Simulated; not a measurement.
**Ta$_{12}$HN: geometry relaxation (part 3 of 3)**

The same run, continued: Ta$_{12}$HN (slab, 14 atoms in the cell); DFT PBE+D3(BJ), scalar-relativistic, plane waves, PAW, no spin polarisation; cutoff 420 eV, 6×6×1 k-mesh, Gaussian smearing of 0.1 eV. The structure derives from an entry of the Crystallography Open Database. The input holds or restrains some coordinates. It belongs to a series of runs on one base structure; here: NH put at a hollow Ta-Ta-Ta site.

Geometry of the input (Å; fractional positions):
```
5.6897  0.0000  0.0000
-1.8966  5.3643  0.0000
0.0000  0.0000  24.6456
Ta 0.2500  0.2500  0.3449
Ta 0.2500  0.7500  0.3449
Ta 0.7500  0.2500  0.3449
Ta 0.7500  0.7500  0.3449
Ta 0.5000  0.5000  0.4373
Ta 0.5000  0.0000  0.4373
Ta 0.0000  0.5000  0.4373
Ta 0.0000  0.0000  0.4373
Ta 0.7500  0.7500  0.5295
Ta 0.7500  0.2500  0.5295
Ta 0.2500  0.7500  0.5295
Ta 0.2500  0.2500  0.5295
N  0.9167  0.5833  0.6050
H  0.9530  0.5874  0.6456
```

**Trajectory as extended XYZ, continued**
```
14
Lattice="5.6897 0.0000 0.0000 -1.8966 5.3643 0.0000 0.0000 0.0000 24.6456" Properties=species:S:1:pos:R:3:forces:R:3 step=4 energy=-119585.94964
Ta    0.9483    1.3411    8.5000    0.0662  -0.0426   0.0496
Ta    0.0000    4.0232    8.5000   -0.0538  -0.0609   0.0900
Ta    3.7931    1.3411    8.5000    0.0591   0.0800   0.0894
Ta    2.8448    4.0232    8.5000   -0.0569   0.0546   0.2295
Ta    1.8834    2.6830   10.7669    0.0136   0.0090  -0.0549
Ta    2.8407    0.0094   10.8120    0.0454  -0.0397  -0.1656
Ta   -0.9582    2.6907   10.8160    0.0114   0.0023  -0.2016
Ta   -0.0001    0.0168   10.7703   -0.0124  -0.0260  -0.0591
Ta    2.8234    4.0370   13.0696   -0.2281   0.1642  -0.0050
Ta    3.7798    1.3553   13.1292   -0.0423   0.1500   0.0879
Ta   -0.0179    4.0420   13.1206   -0.0885   0.0294   0.0991
Ta    0.9456    1.3568   12.9599   -0.1237   0.0729  -0.0662
N     4.1957    3.0952   14.3608    0.4956  -0.4136   0.3582
H     4.2631    3.0683   15.3934   -0.0858   0.0207  -0.4487
14
Lattice="5.6897 0.0000 0.0000 -1.8966 5.3643 0.0000 0.0000 0.0000 24.6456" Properties=species:S:1:pos:R:3:forces:R:3 step=5 energy=-119586.01581
Ta    0.9483    1.3411    8.5000    0.0377  -0.0229   0.0865
Ta    0.0000    4.0232    8.5000   -0.0816  -0.0229  -0.0539
Ta    3.7931    1.3411    8.5000    0.0048   0.0898  -0.0543
Ta    2.8448    4.0232    8.5000    0.0037   0.0046   0.1925
Ta    1.8792    2.6879   10.7726    0.0057  -0.0072  -0.1094
Ta    2.8324    0.0103   10.7712    0.0037  -0.0038  -0.0808
Ta   -0.9633    2.6956   10.7881   -0.0294   0.0040  -0.0637
Ta   -0.0107    0.0179   10.7746    0.0210  -0.0184  -0.1123
Ta    2.8374    4.0249   13.0792   -0.2982   0.2272  -0.2763
Ta    3.7343    1.3310   13.0795    0.0242  -0.0211   0.0597
Ta   -0.0119    4.0865   13.0793    0.0594   0.0189   0.0140
Ta    0.8809    1.3960   12.9754    0.0383  -0.0436   0.0856
N     4.3357    2.9768   14.2809    0.2556  -0.2077   0.1898
H     4.3890    2.9543   15.3010   -0.0451   0.0035   0.1233
14
Lattice="5.6897 0.0000 0.0000 -1.8966 5.3643 0.0000 0.0000 0.0000 24.6456" Properties=species:S:1:pos:R:3:forces:R:3 step=6 energy=-119586.03926
Ta    0.9483    1.3411    8.5000    0.0320  -0.0216   0.0364
Ta    0.0000    4.0232    8.5000   -0.0766  -0.0408  -0.1230
Ta    3.7931    1.3411    8.5000    0.0140   0.0854  -0.1249
Ta    2.8448    4.0232    8.5000    0.0311  -0.0224   0.1418
Ta    1.8796    2.6759   10.7643    0.0571   0.0796  -0.0182
Ta    2.8439    0.0020   10.7561   -0.0231   0.0017  -0.0434
Ta   -0.9639    2.6918   10.7779    0.0474  -0.0231   0.0205
Ta    0.0020    0.0167   10.7638   -0.0768  -0.0686  -0.0073
Ta    2.8561    4.0137   13.0529   -0.0781   0.0639  -0.1034
Ta    3.7401    1.3070   13.0745   -0.0460   0.0252  -0.0275
Ta    0.0138    4.0843   13.0730   -0.0596   0.0199   0.0002
Ta    0.8817    1.3888   12.9894    0.0394  -0.0368   0.0358
N     4.4214    2.9052   14.2666    0.1407  -0.0649   0.0201
H     4.4330    2.8980   15.2866   -0.0031   0.0042   0.1936
14
Lattice="5.6897 0.0000 0.0000 -1.8966 5.3643 0.0000 0.0000 0.0000 24.6456" Properties=species:S:1:pos:R:3:forces:R:3 step=7 energy=-119586.04944
Ta    0.9483    1.3411    8.5000   -0.0188   0.0127   0.1482
Ta    0.0000    4.0232    8.5000   -0.1010  -0.0300  -0.0930
Ta    3.7931    1.3411    8.5000   -0.0084   0.1048  -0.0863
Ta    2.8448    4.0232    8.5000    0.0100  -0.0083   0.1604
Ta    1.8831    2.6979   10.7730   -0.0457  -0.0541  -0.0059
Ta    2.8203    0.0135   10.7564    0.0475   0.0068  -0.0562
Ta   -0.9605    2.6944   10.7865   -0.0776   0.0239   0.0111
Ta   -0.0237    0.0104   10.7729    0.0809   0.0389  -0.0085
Ta    2.8464    4.0238   13.0676    0.0009  -0.0009  -0.1212
Ta    3.7142    1.3218   13.0839    0.0120  -0.1105  -0.0001
Ta   -0.0061    4.1045   13.0882    0.1152   0.0506  -0.0458
Ta    0.8582    1.4044   13.0125    0.0026   0.0040   0.0759
N     4.5410    2.8274   14.2900   -0.0352  -0.0292   0.2852
H     4.5325    2.8285   15.3214    0.0183  -0.0094  -0.2633
14
Lattice="5.6897 0.0000 0.0000 -1.8966 5.3643 0.0000 0.0000 0.0000 24.6456" Properties=species:S:1:pos:R:3:forces:R:3 step=8 energy=-119586.05951
Ta    0.9483    1.3411    8.5000   -0.0266   0.0194   0.1311
Ta    0.0000    4.0232    8.5000   -0.0763  -0.0669  -0.1287
Ta    3.7931    1.3411    8.5000    0.0387   0.0950  -0.1297
Ta    2.8448    4.0232    8.5000    0.0385  -0.0263   0.1410
Ta    1.8896    2.6847   10.7710   -0.0021   0.0031   0.0010
Ta    2.8396    0.0042   10.7417    0.0045  -0.0059  -0.0214
Ta   -0.9548    2.6867   10.7845   -0.0041   0.0051  -0.0244
Ta   -0.0040    0.0058   10.7713   -0.0108   0.0022  -0.0005
Ta    2.8834    3.9960   13.0456   -0.0016  -0.0019  -0.0048
Ta    3.7335    1.2879   13.0743    0.0262   0.0320   0.0430
Ta    0.0298    4.0975   13.0744   -0.0168  -0.0375   0.0457
Ta    0.8757    1.3931   13.0323    0.0062  -0.0073  -0.0233
N     4.6397    2.7536   14.2730    0.0219  -0.0121  -0.1159
H     4.6374    2.7538   15.2957    0.0012   0.0018   0.0873
14
Lattice="5.6897 0.0000 0.0000 -1.8966 5.3643 0.0000 0.0000 0.0000 24.6456" Properties=species:S:1:pos:R:3:forces:R:3 step=9 energy=-119586.06086
Ta    0.9483    1.3411    8.5000   -0.0291   0.0205   0.1335
Ta    0.0000    4.0232    8.5000   -0.0686  -0.0738  -0.1374
Ta    3.7931    1.3411    8.5000    0.0468   0.0894  -0.1376
Ta    2.8448    4.0232    8.5000    0.0356  -0.0251   0.1408
Ta    1.8927    2.6835   10.7704   -0.0001   0.0009   0.0010
Ta    2.8418    0.0021   10.7410    0.0031  -0.0020  -0.0024
Ta   -0.9519    2.6848   10.7833   -0.0001  -0.0002  -0.0022
Ta   -0.0025    0.0032   10.7705   -0.0003  -0.0002   0.0008
Ta    2.8917    3.9901   13.0418    0.0051  -0.0034   0.0018
Ta    3.7412    1.2833   13.0772    0.0013   0.0031  -0.0026
Ta    0.0372    4.0915   13.0774   -0.0022  -0.0006  -0.0044
Ta    0.8839    1.3868   13.0326   -0.0006  -0.0005   0.0047
N     4.6831    2.7235   14.2734    0.0045  -0.0053   0.0198
H     4.6799    2.7254   15.2987    0.0041  -0.0025  -0.0160
14
Lattice="5.6897 0.0000 0.0000 -1.8966 5.3643 0.0000 0.0000 0.0000 24.6456" Properties=species:S:1:pos:R:3:forces:R:3 step=10 energy=-119586.06086
Ta    0.9483    1.3411    8.5000   -0.0291   0.0205   0.1335
Ta    0.0000    4.0232    8.5000   -0.0686  -0.0738  -0.1375
Ta    3.7931    1.3411    8.5000    0.0468   0.0893  -0.1376
Ta    2.8448    4.0232    8.5000    0.0356  -0.0251   0.1408
Ta    1.8927    2.6835   10.7704   -0.0002   0.0008   0.0010
Ta    2.8418    0.0021   10.7410    0.0031  -0.0020  -0.0023
Ta   -0.9519    2.6848   10.7833   -0.0001  -0.0002  -0.0021
Ta   -0.0025    0.0032   10.7705   -0.0003   0.0000   0.0008
Ta    2.8917    3.9901   13.0418    0.0051  -0.0034   0.0018
Ta    3.7412    1.2833   13.0772    0.0013   0.0030  -0.0025
Ta    0.0372    4.0915   13.0774   -0.0021  -0.0006  -0.0043
Ta    0.8839    1.3868   13.0326   -0.0006  -0.0005   0.0048
N     4.6831    2.7235   14.2734    0.0046  -0.0054   0.0197
H     4.6799    2.7254   15.2987    0.0042  -0.0025  -0.0160
14
Lattice="5.6897 0.0000 0.0000 -1.8966 5.3643 0.0000 0.0000 0.0000 24.6456" Properties=species:S:1:pos:R:3:forces:R:3 step=11 energy=-119586.06118
Ta    0.9483    1.3411    8.5000   -0.0366   0.0257   0.1403
Ta    0.0000    4.0232    8.5000   -0.0591  -0.0841  -0.1464
Ta    3.7931    1.3411    8.5000    0.0592   0.0834  -0.1461
Ta    2.8448    4.0232    8.5000    0.0363  -0.0259   0.1389
Ta    1.8966    2.6820   10.7713   -0.0016  -0.0002  -0.0019
Ta    2.8448   -0.0001   10.7377    0.0006   0.0005   0.0218
Ta   -0.9483    2.6821   10.7824    0.0006  -0.0006   0.0097
Ta    0.0000    0.0000   10.7713    0.0007   0.0011  -0.0015
Ta    2.9033    3.9819   13.0386   -0.0075   0.0053  -0.0013
Ta    3.7468    1.2754   13.0764    0.0100   0.0230   0.0043
Ta    0.0465    4.0886   13.0763   -0.0198  -0.0185   0.0061
Ta    0.8891    1.3827   13.0400    0.0161  -0.0109  -0.0102
N     4.7420    2.6814   14.2718   -0.0040   0.0051   0.0216
H     4.7392    2.6837   15.2976    0.0050  -0.0038  -0.0354
14
Lattice="5.6897 0.0000 0.0000 -1.8966 5.3643 0.0000 0.0000 0.0000 24.6456" Properties=species:S:1:pos:R:3:forces:R:3 step=12 energy=-119586.06115
Ta    0.9483    1.3411    8.5000   -0.0305   0.0218   0.1371
Ta    0.0000    4.0232    8.5000   -0.0556  -0.0836  -0.1413
Ta    3.7931    1.3411    8.5000    0.0609   0.0805  -0.1418
Ta    2.8448    4.0232    8.5000    0.0353  -0.0246   0.1410
Ta    1.8971    2.6809   10.7708    0.0056   0.0056  -0.0037
Ta    2.8466   -0.0009   10.7402   -0.0058   0.0011   0.0029
Ta   -0.9477    2.6815   10.7827    0.0043  -0.0011   0.0050
Ta    0.0017   -0.0002   10.7709   -0.0069  -0.0060  -0.0036
Ta    2.9032    3.9816   13.0377   -0.0019   0.0027   0.0079
Ta    3.7514    1.2768   13.0769   -0.0085  -0.0096  -0.0019
Ta    0.0464    4.0842   13.0764    0.0069   0.0106  -0.0006
Ta    0.8948    1.3793   13.0374   -0.0054   0.0027   0.0016
N     4.7427    2.6813   14.2738    0.0216  -0.0112   0.0099
H     4.7538    2.6754   15.2989   -0.0198   0.0109  -0.0127
14
Lattice="5.6897 0.0000 0.0000 -1.8966 5.3643 0.0000 0.0000 0.0000 24.6456" Properties=species:S:1:pos:R:3:forces:R:3 step=13 energy=-119586.06115
Ta    0.9483    1.3411    8.5000   -0.0305   0.0218   0.1371
Ta    0.0000    4.0232    8.5000   -0.0556  -0.0836  -0.1412
Ta    3.7931    1.3411    8.5000    0.0609   0.0805  -0.1416
Ta    2.8448    4.0232    8.5000    0.0353  -0.0246   0.1412
Ta    1.8971    2.6809   10.7708    0.0057   0.0058  -0.0040
Ta    2.8466   -0.0009   10.7402   -0.0058   0.0011   0.0027
Ta   -0.9477    2.6815   10.7827    0.0042  -0.0010   0.0047
Ta    0.0017   -0.0002   10.7709   -0.0070  -0.0061  -0.0038
Ta    2.9032    3.9816   13.0377   -0.0020   0.0029   0.0080
Ta    3.7514    1.2768   13.0769   -0.0086  -0.0099  -0.0017
Ta    0.0464    4.0842   13.0764    0.0071   0.0109  -0.0005
Ta    0.8948    1.3793   13.0374   -0.0054   0.0026   0.0019
N     4.7427    2.6813   14.2738    0.0215  -0.0112   0.0099
H     4.7538    2.6754   15.2989   -0.0198   0.0109  -0.0125
```

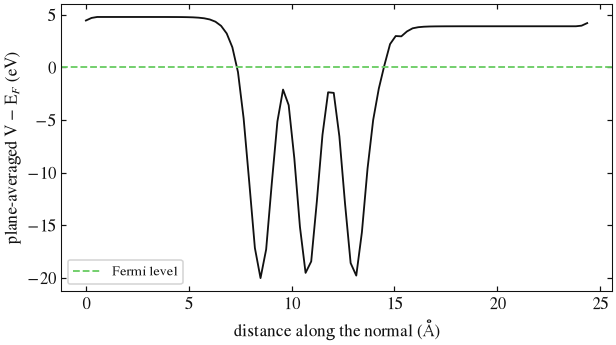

Figure 1. Plane average of the electrostatic potential energy of an electron across the cell, from the Fermi level. The vacuum level lies 3.90 eV above the Fermi level on the upper side and 4.78 eV on the lower.

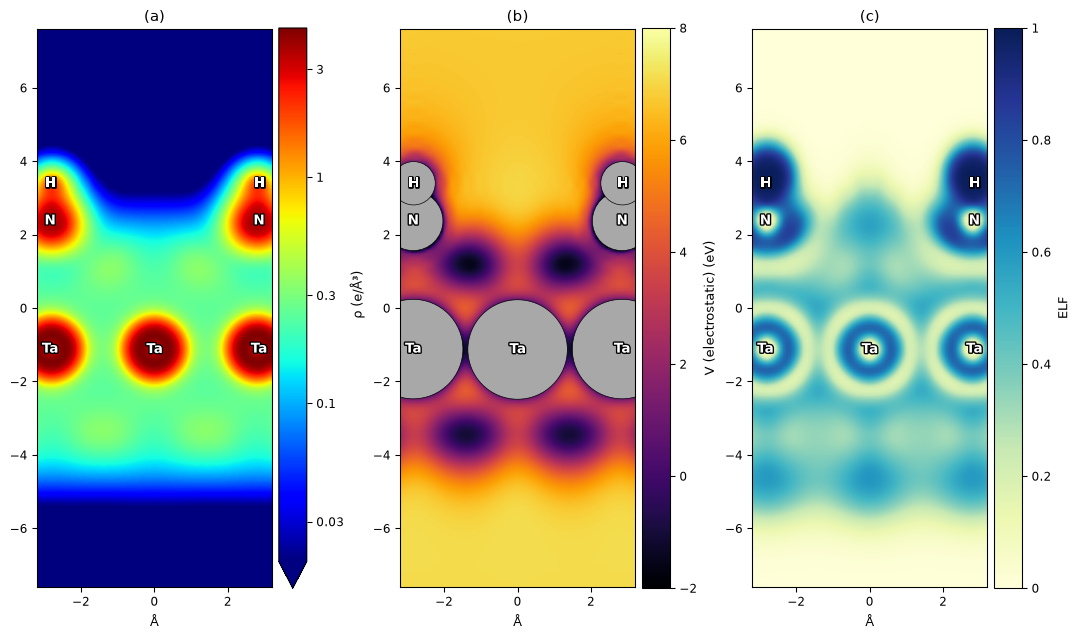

Figure 2. (a) valence charge density (pseudo); (b) electrostatic potential (local pseudopotential plus Hartree) felt by an electron; (c) electron localisation function on the (010) plane of the calculation cell, a cut from vacuum to vacuum. Grey discs, where drawn, cover atomic cores. The section cuts through Ta, N and H sites. N–H (1.03 Å): ρ at the midpoint is about 2.8 e/Å³; the ELF climbs to about 1 towards the hydrogen, as it does in any bond to H (a covalent bond by its length). Ta–Ta (2.84 Å): the density is about 0.31 e/Å³ at the midpoint; the ELF is about 0.30 at the midpoint (no shared electron pair). The density dies away to nearly zero in the vacuum. The strong features right at Ta lie inside the PAW spheres (semicore, d or f shells) and say nothing about bonding. The plotted fields are those of the smooth pseudo-waves, so they aren't physical inside the PAW spheres.

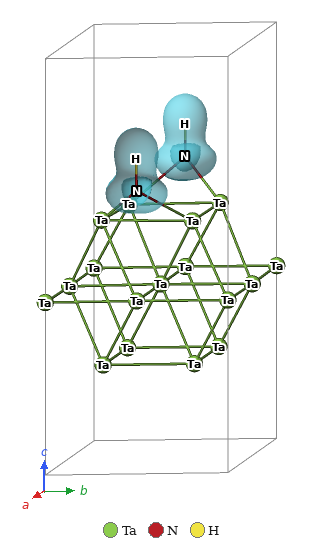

Figure 3. Isosurface of the ELF at 0.7 (cyan), seen slightly off an axis. Core shells and regions of very low density are left out. Sticks mark near contacts. Along the contacts the grid gives the following. Ta–N (2.09 Å): the ELF is about 0.25 at the midpoint (no shared pair; the contact is polar).

**Summary**

- outcome: converged under the restraints of the input
- electrons treated: 162
- free energy: −119586.0612 eV
- work function, top face: 3.90 eV
- work function, bottom face: 4.78 eV
- Fermi energy: 2.596 eV
- gap on the k-point mesh: none (metallic)
- final volume: 752.21 Å³
- work function (upper face): 3.90 eV
- largest force (length of the vector) at the end, held atoms and coordinates included: 0.174 eV/Å
- hardware: 4 threads of Intel Xeon (Granite Rapids), 32 GiB of memory available, shared host
- wall time: 5.4 min (CPU time 21 min)
- peak memory: 2.4 GiB

The program warns: the exchange-correlation potential is rough where the density is thin. Spin–orbit coupling is left out, which matters for Ta.
